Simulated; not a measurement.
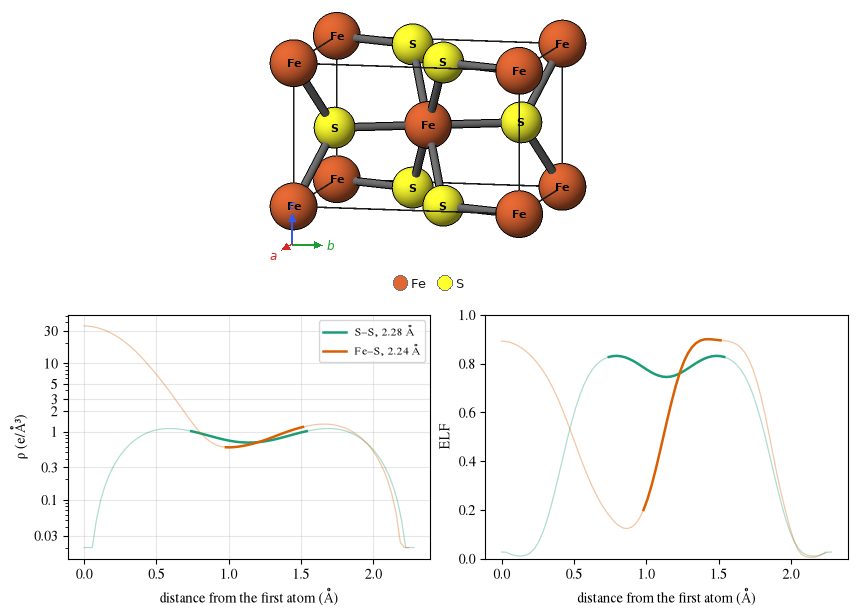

The picture shows: FeS₂. Valence electron density and electron localisation function along straight lines between neighbouring atoms. Thin, pale parts lie inside the atomic spheres. The structure is drawn too.

Space group Pnnm; not relaxed (largest force 0.3 eV/Å); computed pressure about −11 GPa in this cell; the program warned that a starting moment wasn't kept; spin-polarised, but the moments vanished.

All numbers below come from Kohn-Sham DFT of a periodic cell, PBEsol, built-in PAW.

The density is the valence pseudo-density of a PAW calculation; it isn't the true density close to the nuclei.

Input

```
crystal:
  lattice:
    - [4.498427753, 0.0, 0.0]
    - [0.0, 5.4609291866, 0.0]
    - [0.0, 0.0, 3.4143471909]
  atoms:
    - { symbol: Fe, position: [0.5, 0.5, 0.5], spin: 3.0 }
    - { symbol: Fe, position: [0.0, 0.0, 0.0], spin: 3.0 }
    - { symbol: S, position: [0.703, 0.125, 0.5] }
    - { symbol: S, position: [0.797, 0.625, 0.0] }
    - { symbol: S, position: [0.297, 0.875, 0.5] }
    - { symbol: S, position: [0.203, 0.375, 0.0] }
hamiltonian:
  xc: pbesol
  pseudopotentials: { kind: paw }
magnetization:
  spin_polarized: true
kpoints:
  mp_grid: { grid: [6, 5, 8] }
scf:
  occupations: { method: fermi_dirac, width: 0.05 }
output:
  forces: true
  stress: true
  eigenvalues: true
  write_density: true
  write_potential: true
  elf: true
  volumetric_format: npy
```

Run with:

```sh
dft run input.yaml --threads 2 --pin off --max-ram 5632MiB --backend cpu --events-out ev --progress --plain --runs-dir out
```

Below, planes, directions and counts refer to the conventional cell (a = 4.50 Å, b = 5.46 Å, c = 3.41 Å, α = 90.00°, β = 90.00°, γ = 90.00°).

Q: Compare the contacts.

A: S–S (2.28 Å): the density is about 0.69 e/Å³ at the midpoint; the ELF peaks at about 0.85 between the atoms: a shared electron pair.
Fe–S (2.24 Å): ρ at the midpoint is about 0.63 e/Å³; the ELF peaks at about 0.90 in the valence shell of S, 0.8 Å from its nucleus, and is about 0.50 at the midpoint.
